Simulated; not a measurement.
System: CuO.

Input file:

```
crystal:
  lattice:
    - [2.34185, -1.7113, 0.0]
    - [2.34185, 1.7113, 0.0]
    - [-0.8500274268, 0.0, 5.0578693947]
  atoms:
    - { symbol: Cu, position: [0.5, 0.0, 0.5] }
    - { symbol: Cu, position: [0.0, 0.5, 0.0] }
    - { symbol: O, position: [0.4184, 0.5816, 0.75] }
    - { symbol: O, position: [0.5816, 0.4184, 0.25] }
hamiltonian:
  xc: pbesol
  pseudopotentials: { kind: paw }
kpoints:
  mp_grid: { grid: [10, 10, 5] }
scf:
  occupations: { method: fermi_dirac, width: 0.05 }
output:
  forces: true
  stress: true
  eigenvalues: true
  write_density: true
  write_potential: true
  elf: true
  volumetric_format: npy
relax:
  f_tol: 0.01
  max_steps: 40
  cell: { stress_tol: 0.05 }
```

Launched as:

```sh
dft run input.yaml --threads 2 --pin off --max-ram 5632MiB --backend cpu --events-out ev --progress --plain --runs-dir out
```

Below, planes, directions and counts refer to the conventional cell (a = 4.09 Å, b = 4.10 Å, c = 5.09 Å, α = 90.02°, β = 90.00°, γ = 90.00°).

The fields are those of the run's last geometry, not of the input's.

Space group Cccm (the run itself found C2/c).

The calculation used Kohn-Sham DFT of a periodic cell, PBEsol, built-in PAW.

Question: What will maps of the valence pseudo-density and electron localisation function show?

Answer: Cu–O (1.93 Å): the density is about 0.69 e/Å³ at the midpoint; the ELF peaks at about 0.85 in the valence shell of O, 0.6 Å from its nucleus, and is about 0.20 at the midpoint (no shared electron pair shows on this line).

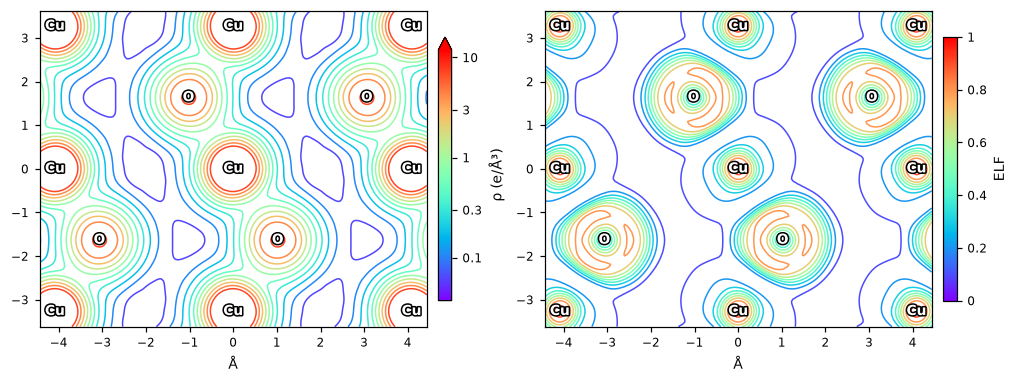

Computed valence pseudo-density and electron localisation function on the (011̄) plane of the conventional cell, in this order. 

The density is the valence pseudo-density of a PAW calculation; it isn't the true density close to the nuclei.

The PBEsol cell relaxation behind this (4 atoms in its input) needed 1.9 min on 2 threads of Arm Neoverse V2, with a peak memory of 0.43 GiB. The host was shared, and the program was a development build.
